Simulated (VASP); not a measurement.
System: SnTe (space group F-43m).

How it was computed, with VASP 6.6.1: plane-wave DFT, no spin polarisation; energies at scaled volumes of the given cell, shape and fractions fixed, counted from the fit's minimum, third-order Birch-Murnaghan fit. All runs: no spin polarisation.

| setting | value |
| --- | --- |
| potentials | VASP PAW PBE potentials, recommended |
| wave cutoff | 520 eV |

Settings that differ: HSE06: k mesh 4×4×4, occupations Gaussian, smearing width 0.02 eV; PBEsol: k mesh 7×7×7, occupations Fermi–Dirac, smearing width 0.05 eV.

What does the calculation give for the energy against volume, with one curve for each functional? The cases: HSE06; PBEsol.

The fitted equilibrium volumes, smallest first, are PBEsol 44.483, HSE06 45.796 Å³/atom. The fitted bulk moduli, smallest first, are HSE06 26.6, PBEsol 26.6 GPa.

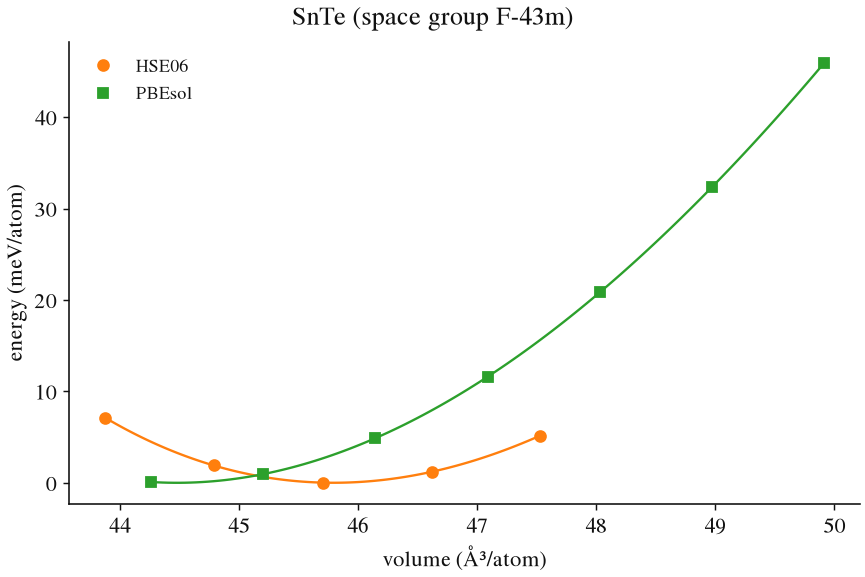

Timing: 14 timed runs behind this (inputs of 2 atoms) took 30 s to 4.5 min of wall time each (median 38 s), on 1 to 4 MPI ranks of Intel Xeon 6975P-C (Granite Rapids) or Intel Xeon Platinum 8259CL (Skylake/Cascade Lake). The hosts were shared, so the times are rough.
